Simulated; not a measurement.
## Electronic structure of Al2Cu in real space

Input

```
crystal:
  lattice:
    - [4.0842078946, 0.0, 0.0]
    - [0.0, 4.0842078946, 0.0]
    - [0.0, 0.0, 2.8458943809]
  atoms:
    - { symbol: Al, position: [0.5024873978, 0.0, 0.5] }
    - { symbol: Al, position: [-0.0363105904, 0.5, 0.5] }
    - { symbol: Cu, position: [0.014361278, 0.0, 0.0] }
basis:
  ecutwfc: 520.0
kpoints:
  mp_grid: { grid: [10, 10, 14] }
hamiltonian:
  xc: pbesol
  pseudopotentials: { kind: paw, paw: { folder: soft_1 } }
scf:
  occupations: { method: gaussian, width: 0.15 }
output:
  forces: true
  stress: true
  eigenvalues: true
  write_density: true
  write_potential: true
  elf: true
  volumetric_format: npy
```

Launched as:

```sh
dft run input.yaml --threads 2 --pin off --max-ram 4096MiB --backend cpu --events-out ev --progress --plain --runs-dir out
```

Below, planes, directions and counts refer to the conventional cell (a = 2.85 Å, b = 4.08 Å, c = 4.08 Å, α = 90.00°, β = 90.00°, γ = 90.00°).

Space group Pmm2; a point of a scan over the structure, not its minimum; a structure from a database of computed crystals, not necessarily the ambient phase; changed on purpose from its base cell (mode 4 frozen in at -0.148 Å, strain +e along z and -e/2 along x and y +0.0000); not relaxed (largest force 0.3 eV/Å); computed without spin polarisation; PAW files of the earlier set (soft_1).

Method: DFT PBEsol, scalar-relativistic, plane waves, PAW.

Core electrons are frozen (PAW), and the valence fields are smoothed inside the atomic spheres.

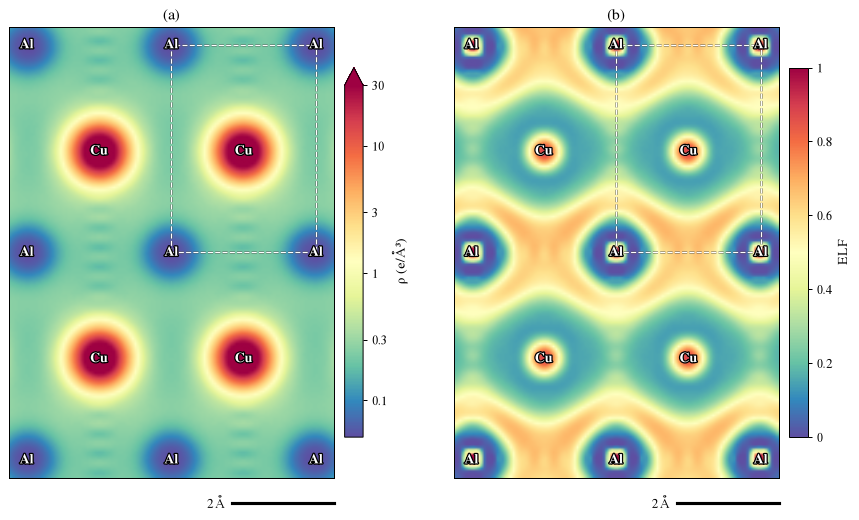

Figure 1. (a) valence electron density; (b) electron localisation function on the (010) plane of the conventional cell.

> Read the bonding off the picture.

- The plane passes through Al and Cu nuclei.
- Al–Cu (2.45 Å): ρ is about 0.33 e/Å³ halfway; the ELF peaks at about 0.65 between the atoms.
- Al–Al (2.85 Å): ρ at the midpoint is about 0.22 e/Å³; the ELF peaks at about 0.65 between the atoms.
- Between the atoms the lowest density in this plane is 0.17 e/Å³.
- The features right at Cu lie inside the PAW spheres, where the map follows smoothed inner orbitals and isn't to be read closely.

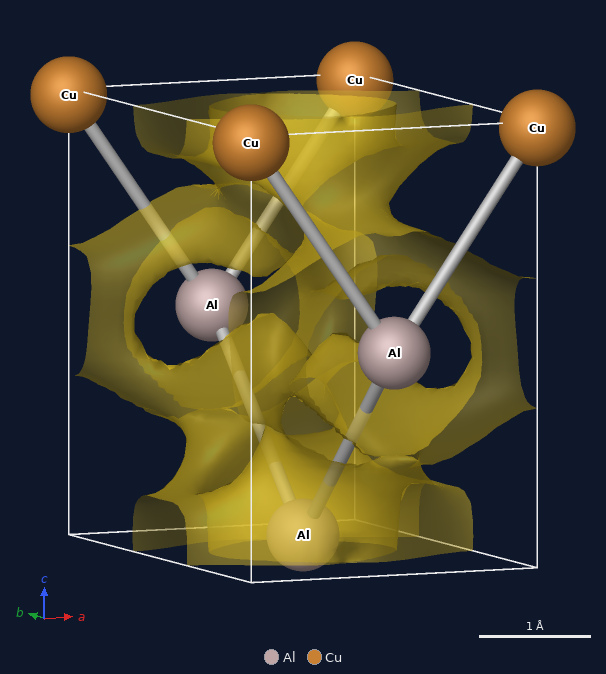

Figure 2. Isosurface of the electron localisation function at 0.55 (yellow), seen slightly off an axis. Only the valence region is drawn (cores and ρ < 0.01 e/Å³ removed). Sticks mark near contacts.

> Describe the localisation domains.

The ELF exceeds this value in one network that runs through the whole crystal, counted in one cell of 3 atoms. Any copies at cell faces, edges or corners count once.


 Al–Al (2.78 Å): the ELF peaks at about 0.70 between the atoms.

> Does the calculation make it a metal, or give it a gap?

It has no gap at the Fermi level in this calculation.

Run time: the PBEsol single point behind this (3 atoms in its input) took 41 s (wall time) on 2 threads of Arm Neoverse N1, with a peak memory of 0.58 GiB. The host was shared with other jobs. The program was a development build.
